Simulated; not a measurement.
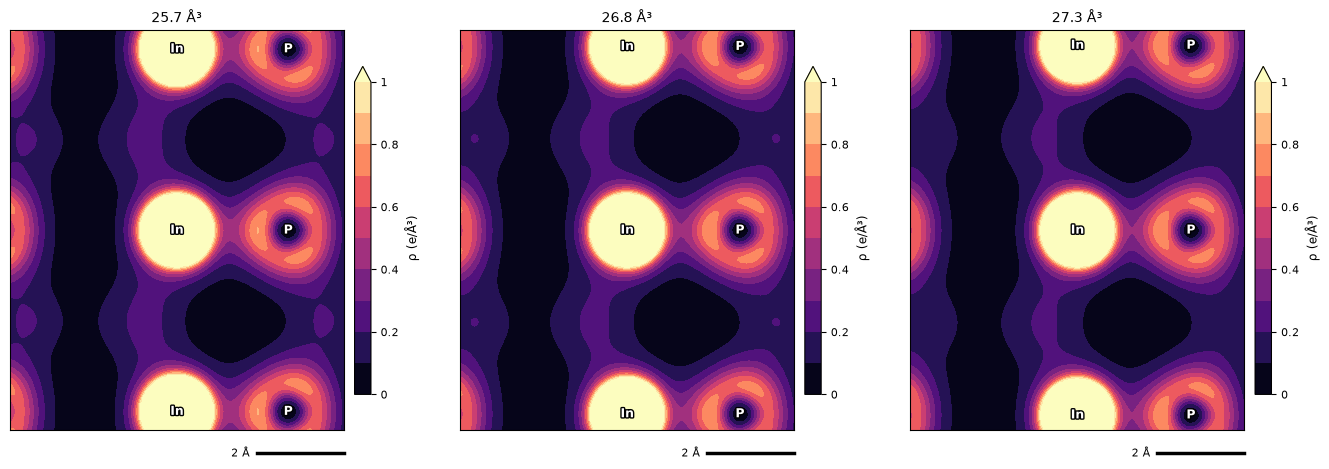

InP. The valence pseudo-density of cells scaled evenly to different volumes (given per atom above each panel), on the (11̄0) plane of each (indices in the axes of the cell below), at one length scale and on one colour scale.

A structure from a database of computed crystals, not necessarily the ambient phase.

Method: Kohn-Sham DFT of a periodic cell, BLYP, built-in PAW.

In a PAW calculation such maps are meaningful between the atoms, not at the nuclei.

The largest cell:

```xyz
4
Lattice="4.2499 0.0000 0.0000 -2.1249 3.6805 0.0000 0.0000 0.0000 6.9741" Properties=species:S:1:pos:R:3 pbc="T T T"
In    0.0000    2.4537    0.0014
In    2.1250    1.2268    3.4885
P     0.0000    2.4537    2.6139
P     2.1250    1.2268    6.1010
```

| volume (Å³/atom) | In–P contact in the plane (Å) | ρ at its midpoint (e/Å³) | pressure (GPa) | 
| --- | --- | --- | --- |
| 25.73 | 2.562 | 0.438 | 5.1 | 
| 26.24 | 2.579 | ? | ? | 
| 26.76 | 2.596 | 0.415 | 2.5 | 
| 27.27 | 2.613 | 0.405 | 1.4 | 

What values belong in the row with question marks?

Over the known rows ln ρ falls by 1.54 per Å of In–P distance (a least-squares line), which gives 0.427 e/Å³ at 2.579 Å; the calculation gives 0.426 e/Å³. For the pressure, a straight line in volume between the neighbouring rows gives 3.8 GPa; the calculation gives 3.7.

Run times: 4 timed runs behind this (BLYP single point; inputs of 4 atoms) took 4.4 to 4.6 s of wall time each, on 2 threads of Arm Neoverse V1. Launch command: `dft run input.yaml --threads 2 --pin off --max-ram 5120MiB --backend cpu --events-out ev --progress --plain --runs-dir out`. The hosts were shared, and the program was a development build.
